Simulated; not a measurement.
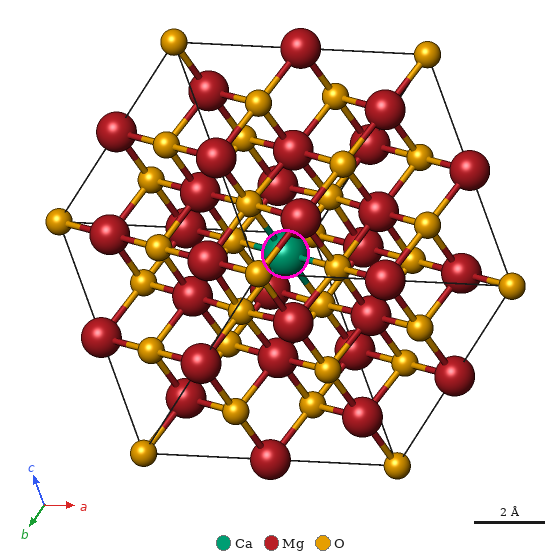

Drawn in the ball-and-stick manner and seen from a general direction. Atoms at the boundary of the supercell (the box) are drawn once for each face, edge or corner they touch. The host is MgO, in a cell of 32 sites, and the cell is neutral. A ring marks the defect's site.

Q: How does this supercell depart from the perfect host?

A: Calcium on a magnesium site (a substitutional impurity). It is bonded to six O in an octahedral arrangement at about 2.2 Å.

The atoms were relaxed in the host's cell with DFT PBE, scalar-relativistic, plane waves, PAW.

Time and hardware: the PBE relaxation behind this needed 7.4 s of wall time on 8 threads of Arm Neoverse V1. Shared machine; development build.
